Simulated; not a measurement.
Geometry relaxation of MnSn2 (part 2 of 2)

MnSn2 (I4/mcm, 6 atoms in the cell); DFT PBEsol, scalar-relativistic, plane waves, PAW, no spin polarisation; cutoff 420 eV, 8×8×8 k-mesh, Gaussian smearing of 0.1 eV. The structure derives from an entry of the Crystallography Open Database. It belongs to a series of runs on one base structure; here: no spin polarisation.

Geometry of the input (Å; fractional positions):
```
-3.3230  3.3230  2.7125
3.3230  -3.3230  2.7125
3.3230  3.3230  -2.7125
Mn 0.7500  0.7500  0.0000
Mn 0.2500  0.2500  0.0000
Sn 0.1590  0.6590  0.8180
Sn 0.6590  0.8410  0.5000
Sn 0.8410  0.3410  0.1820
Sn 0.3410  0.1590  0.5000
```

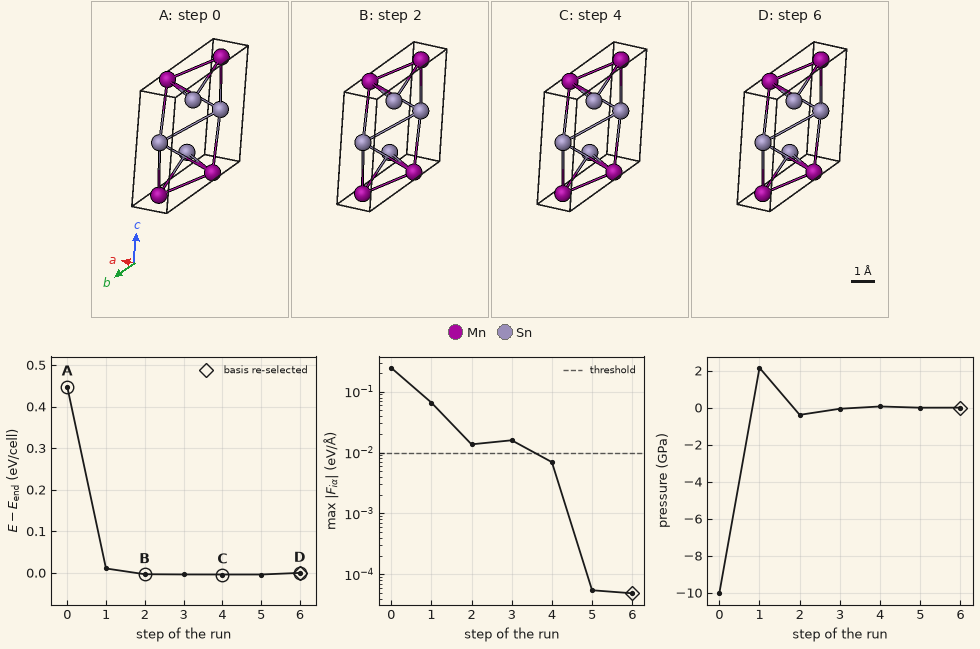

Frames of the relaxation (ball-and-stick view of the cell of the calculation, seen at an oblique angle) above the curves, on which the letters mark them (the first geometry is step 0 here and step 1 in the log).

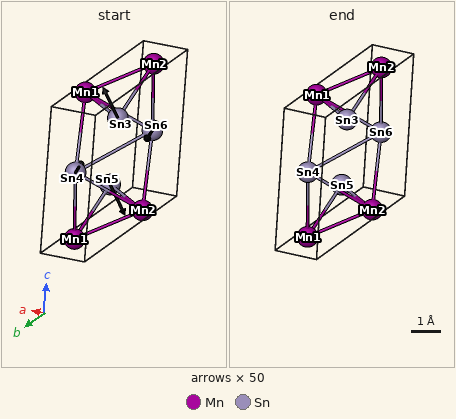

Before (left) and after (right) the relaxation, at one scale (ball-and-stick view of the cell of the calculation, seen at an oblique angle). The black arrows give the displacements (without the part carried along by the change of the cell), magnified 50 times. The largest moves relative to the cell, 0.025 Å, are those of Sn3, Sn4, Sn5 and Sn6. Mn stays in place. The drawn cell changes as follows: a = b = c 5.426 → 5.255 Å (−3.2 %), α 104.5° → 103.9°, β 104.5° → 103.9°, γ 120.0° → 121.2°; the volume changes by −9.8 %. Among the contacts that change: Sn3–Sn5 3.207 → 3.043 Å, Mn1–Mn2 2.713 → 2.578 Å, Mn1–Sn3 2.845 → 2.749 Å. The space group stays I4/mcm (No. 140). After 5 geometry steps the energy has fallen by 0.452 eV per cell of the calculation. Largest force component: 0.25 eV/Å at the start, under 0.0001 eV/Å at the end. The pressure goes from −10.02 to 0.00 GPa. A last SCF at the same geometry on a re-selected plane-wave basis shifts the energy by +3.9 meV per cell of the calculation. (Atoms are counted from 1 in the order of the input.)

```
basis re-selected at this cell: Δ(F+E_penalty+E_count) = +3.891e-3 eV, ΔP = +0.003 GPa vs the last step (what re-selecting the basis moved, of the pressure what is left beyond the Pulay correction that the steps carried, after the strain that the cell walked since its last selection, with what the two solves' SCF thresholds leave and, on support functions, any second-order correction that the steps lacked; it is no measure of the basis error at this ecutwfc). The dense FFT grid was sized anew with the basis: this SCF ran on 36×36×36 points, the steps before it on 40×40×40, so part of this shift can come from that change (see relax.cell in the input reference). This SCF's stress stands 4.99e-3 GPa from its target on what of the cell is left free (relax.cell.stress_tol is 5.00e-2 GPa) and its largest allowed force component is 4.89e-5 eV/Å (relax.f_tol is 1.00e-2 eV/Å): within both
SCF converged after 6 iterations
Free energy (F): -31536.268424 eV
Harris-Foulkes:  -31536.268424 eV  (|F-HF|=0.00e0)
Internal energy: -31536.236505 eV  (E = F + TS)
E sigma→0 (E₀):  -31536.252465 eV
Entropy (-TS):   -0.031920 eV (-5.320 meV/atom)
Fermi energy:    15.393703 eV
--- Per-component energies (eV) ---
  E_band       = -522.880048
  E_kinetic    = 1377.963268
  E_local      = -6693.494798  (includes V_loc(G=0)·N_el)
  E_nonlocal   = 364.402416
  E_hartree    = 3571.517157
  E_xc         = -1748.443288
  E_vxc        = -686.195920  (∫ρ·V_xc dr)
  E_paw        = -18809.271677  (= ΣΔE_a)
  E_vpaw       = -2028.589640  (= ΣTr[D̂ρ^β])
  E_aug_tail   = -0.000021  (compensation charges beyond the density's cutoff)
  E_ewald      = -9600.388220
  E_core_change = 1.478660  (= ΣΔE_core)
  E_smearing   = -0.031920  (= −TS)
  E_closure    = -0.000000  (closes the sum)
  Σ components = -31536.268424   (vs F -31536.268424, Δ=0.00e0)
--- Forces (eV/Å), atoms counted from 1 ---
  atom   1  Mn    -0.00000000     0.00000000     0.00000000
  atom   2  Mn    -0.00000000     0.00000000     0.00000000
  atom   3  Sn     0.00004888     0.00004888     0.00000000
  atom   4  Sn    -0.00004888     0.00004888     0.00000000
  atom   5  Sn    -0.00004888    -0.00004888     0.00000000
  atom   6  Sn     0.00004888    -0.00004888     0.00000000
  max |Σ_I F_I| component: 3.47e-17 eV/Å
--- Stress (GPa, compression-positive) ---
        0.004992       0.000000       0.000000
        0.000000       0.004992       0.000000
        0.000000       0.000000      -0.000887
  P = ⅓ Tr σ = 0.0030 GPa (0.030 kbar)
--- Band table (eV; the first three rows and the last of 59) ---
  k-point 0: bands = ["-63.2728", "-63.2393", "-32.5173", "-32.2351", "-32.0777", "-32.0777", "-32.0465", "-32.0465", "-6.0199", "-5.9996", "-5.9883", "-5.9883", "-5.9775", "-5.9775", "-5.9711", "-5.9684", "-5.9398", "-5.9056", "-5.8418", "-5.8192", "-5.8192", "-5.8113", "-5.8062", "-5.8062", "-5.7632", "-5.7381", "-5.7381", "-5.7338", "3.2097", "8.7689", "10.2145", "10.2145", "11.7131", "11.7131", "12.2637", "12.5790", "13.1140", "13.1483", "13.1483", "13.6000", "13.8287", "13.9034", "14.9339", "14.9979", "15.7149", "15.7149", "16.4685", "16.4685", "16.5377", "16.5948", "19.8739", "19.9255"]
  k-point 1: bands = ["-63.2728", "-63.2393", "-32.5174", "-32.2351", "-32.0778", "-32.0777", "-32.0465", "-32.0465", "-6.0254", "-6.0245", "-6.0142", "-5.9886", "-5.9859", "-5.9729", "-5.9601", "-5.9355", "-5.9225", "-5.8963", "-5.8434", "-5.8407", "-5.8215", "-5.8052", "-5.8047", "-5.7940", "-5.7592", "-5.7529", "-5.7392", "-5.7240", "3.3278", "8.3725", "9.9430", "10.2569", "11.3845", "11.7798", "12.5084", "12.8251", "12.8676", "12.9591", "13.5604", "13.6838", "13.7565", "14.0126", "14.9829", "15.4126", "15.7010", "15.7194", "16.3921", "16.7569", "16.7901", "16.8086", "19.0324", "19.1589"]
  k-point 2: bands = ["-63.2728", "-63.2393", "-32.5174", "-32.2351", "-32.0781", "-32.0777", "-32.0466", "-32.0465", "-6.0613", "-6.0581", "-6.0013", "-5.9862", "-5.9853", "-5.9686", "-5.9634", "-5.9183", "-5.9002", "-5.8688", "-5.8607", "-5.8429", "-5.8276", "-5.8025", "-5.8020", "-5.7782", "-5.7703", "-5.7489", "-5.7399", "-5.7212", "3.6793", "7.3594", "9.6431", "10.3670", "11.4067", "11.9656", "12.0050", "12.3237", "13.1913", "13.2119", "13.5072", "13.6549", "14.1988", "14.2373", "14.9839", "15.6687", "15.7136", "16.2878", "16.5840", "17.2461", "17.4122", "17.4292", "18.4941", "18.6698"]
  k-point 58: bands = ["-63.2728", "-63.2393", "-32.5178", "-32.2352", "-32.0783", "-32.0783", "-32.0466", "-32.0466", "-6.1263", "-6.0792", "-6.0643", "-6.0150", "-5.9427", "-5.9427", "-5.9184", "-5.9184", "-5.8793", "-5.8793", "-5.8766", "-5.8550", "-5.8003", "-5.7897", "-5.7688", "-5.7492", "-5.7492", "-5.7444", "-5.7439", "-5.7439", "6.5891", "6.5921", "6.5921", "8.8780", "9.1505", "9.7150", "12.5200", "12.5200", "13.4833", "13.6103", "14.1526", "15.0317", "15.0475", "15.6262", "15.6262", "16.0777", "16.6497", "17.2781", "18.1380", "18.1380", "18.5746", "18.9890", "18.9890", "20.5974"]
--- Relaxed structure (6 steps of the walk, 6 accepted, 1 SCFs on fresh bases) ---
  F+E_penalty+E_count = -31536.26842446 eV   max|allowed force component| = 4.888e-5 eV/Å   (the final SCF, on the basis selected at the relaxed cell)
  cell:  # Å, volume = 108.1012 Å³
    - [-3.237969173214836, 3.237969173214836, 2.5776557953072765]
    - [3.237969173214836, -3.237969173214836, 2.5776557953072765]
    - [3.237969173214836, 3.237969173214836, -2.5776557953072765]
  atoms:
    - { symbol: Mn, position: [0.75, 0.75, 3.018016880978298e-19] }
    - { symbol: Mn, position: [0.25, 0.25, 3.0180168809783013e-19] }
    - { symbol: Sn, position: [0.16173896033855664, 0.6617389603385567, 0.8234779206771133] }
    - { symbol: Sn, position: [0.6617389603385566, 0.8382610396614434, 0.5000000000000001] }
    - { symbol: Sn, position: [0.8382610396614432, 0.3382610396614432, 0.17652207932288666] }
    - { symbol: Sn, position: [0.33826103966144344, 0.16173896033855667, 0.5000000000000001] }
```

### Trajectory as extended XYZ (Å, eV, eV/Å), 7 frames, from step=1 to step=7
```
6
Lattice="-3.3230 3.3230 2.7125 3.3230 -3.3230 2.7125 3.3230 3.3230 -2.7125" Properties=species:S:1:pos:R:3:forces:R:3 step=1 energy=-31535.82026 pressure_GPa=-10.02
Mn    0.0000    0.0000    4.0687    0.0000   0.0000   0.0000
Mn    0.0000    0.0000    1.3562    0.0000   0.0000   0.0000
Sn    4.3797    1.0567    0.0000    0.2460   0.2460   0.0000
Sn    2.2663    1.0567    2.7125   -0.2460   0.2460   0.0000
Sn   -1.0567    2.2663    2.7125   -0.2460  -0.2460   0.0000
Sn    1.0567    2.2663    0.0000    0.2460  -0.2460   0.0000
6
Lattice="-3.2110 3.2110 2.5783 3.2110 -3.2110 2.5783 3.2110 3.2110 -2.5783" Properties=species:S:1:pos:R:3:forces:R:3 step=2 energy=-31536.25778 pressure_GPa=2.16
Mn    0.0000    0.0000    3.8674    0.0000   0.0000   0.0000
Mn    0.0000    0.0000    1.2892    0.0000   0.0000   0.0000
Sn    4.2557    1.0447    0.0000   -0.0661  -0.0661   0.0000
Sn    2.1663    1.0447    2.5783    0.0661  -0.0661   0.0000
Sn   -1.0447    2.1663    2.5783    0.0661   0.0661   0.0000
Sn    1.0447    2.1663    0.0000   -0.0661   0.0661   0.0000
6
Lattice="-3.2393 3.2393 2.5833 3.2393 -3.2393 2.5833 3.2393 3.2393 -2.5833" Properties=species:S:1:pos:R:3:forces:R:3 step=3 energy=-31536.27165 pressure_GPa=-0.39
Mn    0.0000    0.0000    3.8750    0.0000   0.0000   0.0000
Mn    0.0000    0.0000    1.2917    0.0000   0.0000   0.0000
Sn    4.2864    1.0471    0.0000    0.0136   0.0136   0.0000
Sn    2.1923    1.0471    2.5833   -0.0136   0.0136   0.0000
Sn   -1.0471    2.1923    2.5833   -0.0136  -0.0136   0.0000
Sn    1.0471    2.1923    0.0000    0.0136  -0.0136   0.0000
6
Lattice="-3.2389 3.2389 2.5777 3.2389 -3.2389 2.5777 3.2389 3.2389 -2.5777" Properties=species:S:1:pos:R:3:forces:R:3 step=4 energy=-31536.27219 pressure_GPa=-0.06
Mn    0.0000    0.0000    3.8665    0.0000   0.0000   0.0000
Mn    0.0000    0.0000    1.2888    0.0000   0.0000   0.0000
Sn    4.2880    1.0491    0.0000   -0.0159  -0.0159   0.0000
Sn    2.1898    1.0491    2.5777    0.0159  -0.0159   0.0000
Sn   -1.0491    2.1898    2.5777    0.0159   0.0159   0.0000
Sn    1.0491    2.1898    0.0000   -0.0159   0.0159   0.0000
6
Lattice="-3.2376 3.2376 2.5768 3.2376 -3.2376 2.5768 3.2376 3.2376 -2.5768" Properties=species:S:1:pos:R:3:forces:R:3 step=5 energy=-31536.27230 pressure_GPa=0.07
Mn    0.0000    0.0000    3.8652    0.0000   0.0000   0.0000
Mn    0.0000    0.0000    1.2884    0.0000   0.0000   0.0000
Sn    4.2842    1.0466    0.0000    0.0070   0.0070   0.0000
Sn    2.1910    1.0466    2.5768   -0.0070   0.0070   0.0000
Sn   -1.0466    2.1910    2.5768   -0.0070  -0.0070   0.0000
Sn    1.0466    2.1910    0.0000    0.0070  -0.0070   0.0000
6
Lattice="-3.2380 3.2380 2.5777 3.2380 -3.2380 2.5777 3.2380 3.2380 -2.5777" Properties=species:S:1:pos:R:3:forces:R:3 step=6 energy=-31536.27232 pressure_GPa=0.00
Mn    0.0000    0.0000    3.8665    0.0000   0.0000   0.0000
Mn    0.0000    0.0000    1.2888    0.0000   0.0000   0.0000
Sn    4.2854    1.0474    0.0000    0.0001   0.0001   0.0000
Sn    2.1906    1.0474    2.5777   -0.0001   0.0001   0.0000
Sn   -1.0474    2.1906    2.5777   -0.0001  -0.0001   0.0000
Sn    1.0474    2.1906    0.0000    0.0001  -0.0001   0.0000
6
Lattice="-3.2380 3.2380 2.5777 3.2380 -3.2380 2.5777 3.2380 3.2380 -2.5777" Properties=species:S:1:pos:R:3:forces:R:3 step=7 energy=-31536.26842 pressure_GPa=0.00
Mn    0.0000    0.0000    3.8665    0.0000   0.0000   0.0000
Mn    0.0000    0.0000    1.2888    0.0000   0.0000   0.0000
Sn    4.2854    1.0474    0.0000    0.0000   0.0000   0.0000
Sn    2.1906    1.0474    2.5777    0.0000   0.0000   0.0000
Sn   -1.0474    2.1906    2.5777    0.0000   0.0000   0.0000
Sn    1.0474    2.1906    0.0000    0.0000   0.0000   0.0000
```

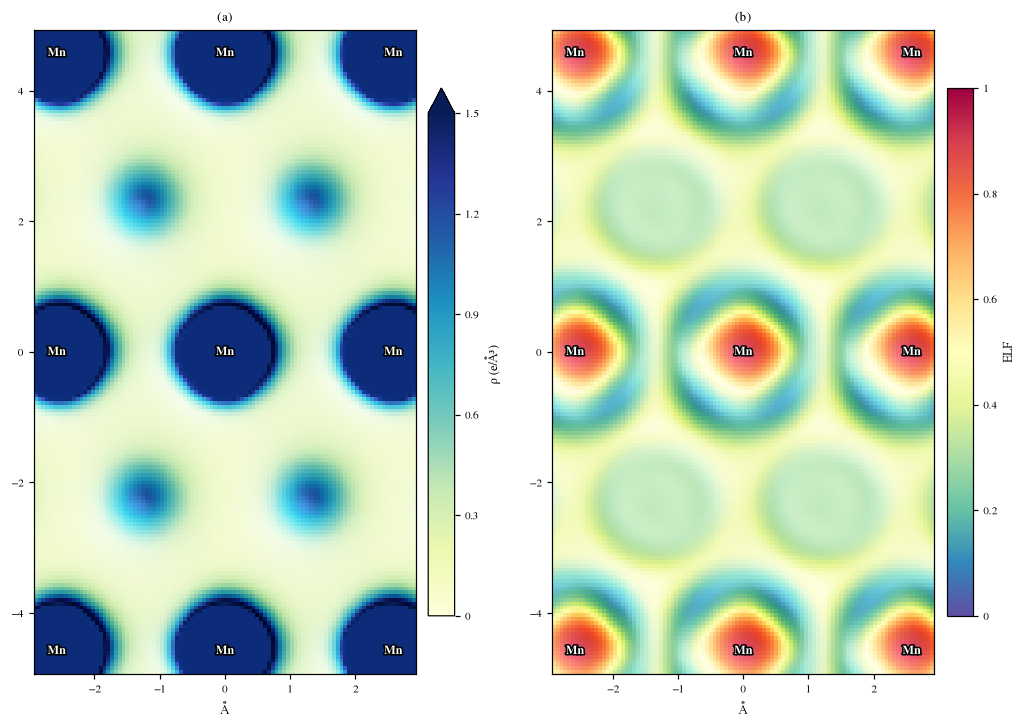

(a) valence pseudo-density; (b) electron localisation function on the (110) plane of the conventional cell. Atoms in the plane: Mn. Mn–Mn (2.58 Å): ρ is about 0.35 e/Å³ halfway; the ELF is about 0.35 at the midpoint (nearly free electrons, as in a simple metal). Away from the nuclei the density in this plane falls to 0.22 e/Å³ at its lowest. The strong features right at Mn lie inside the PAW spheres (semicore, d or f shells) and say nothing about bonding. The plotted fields are those of the smooth pseudo-waves, so they aren't physical inside the PAW spheres.

### Summary

```tsv
quantity	value
outcome	converged
space group (tolerance 0.01 Å)	I4/mcm (140)
electrons treated	86
free energy	−31536.2684 eV
Fermi energy	15.394 eV
gap on the k-point mesh	none (metallic)
pressure	0.00 GPa
final volume	108.10 Å³
largest force (length of the vector) at the end	under 0.001 eV/Å
final cell	a = 5.255 Å, b = 5.255 Å, c = 5.255 Å, α = 103.92°, β = 103.92°, γ = 121.25°
wall time	3.2 min
peak memory	0.65 GiB
```

### Notes

The run has no spin polarisation, so a magnetic state may lie lower.

Hardware: one thread of Intel Xeon Platinum 8259CL (Skylake/Cascade Lake). The host was shared with other jobs. The program was a development build.
